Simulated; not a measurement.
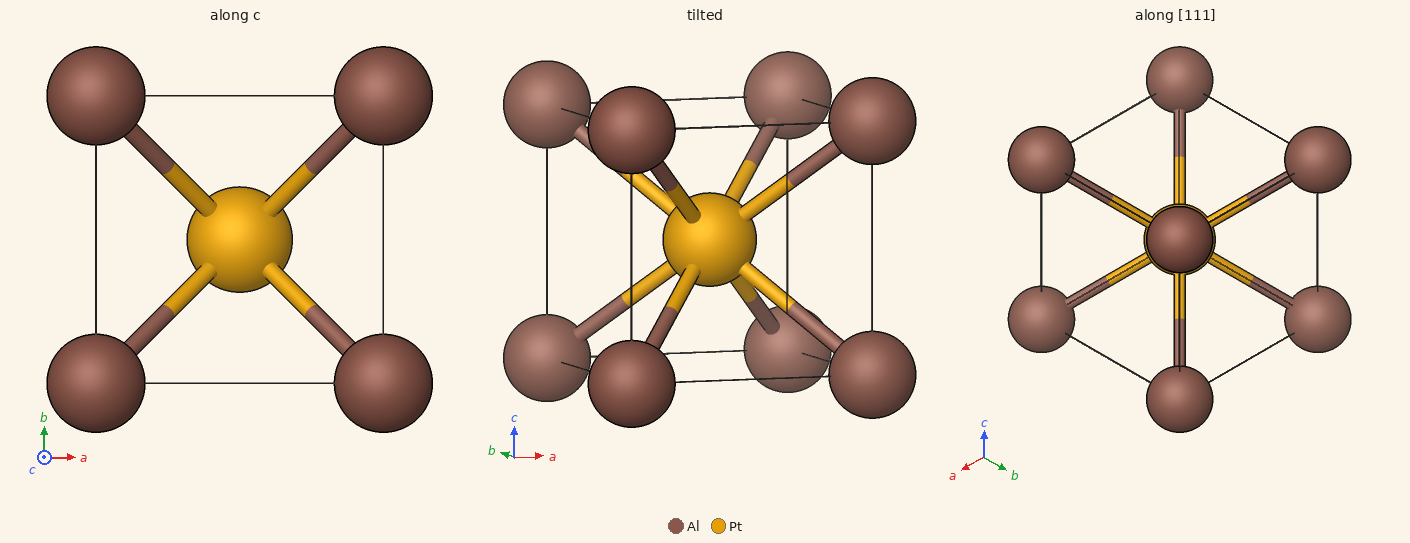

A ball-and-stick rendering, viewed along the c axis, slightly off an axis and along [111]. The wireframe shows the conventional unit cell.

### Determine the stoichiometry.

AlPt. The cell holds 1 Al, 1 Pt, counting shared atoms by their share.

### Lattice type?

Primitive cubic.

### How do the bonded atoms link up through the crystal?

The bonds build a three-dimensional framework.

Source of the structure: a structure listed in the Materials Project. The geometry was optimised with DFT PBE, scalar-relativistic, plane waves, PAW.

Time and hardware: the PBE cell relaxation behind this (2 atoms in its input) took 10 s (wall time) on one thread of Intel Xeon at 2.6 GHz (Ice Lake), with a peak memory of 0.42 GiB. The host was shared, and the program was a development build.
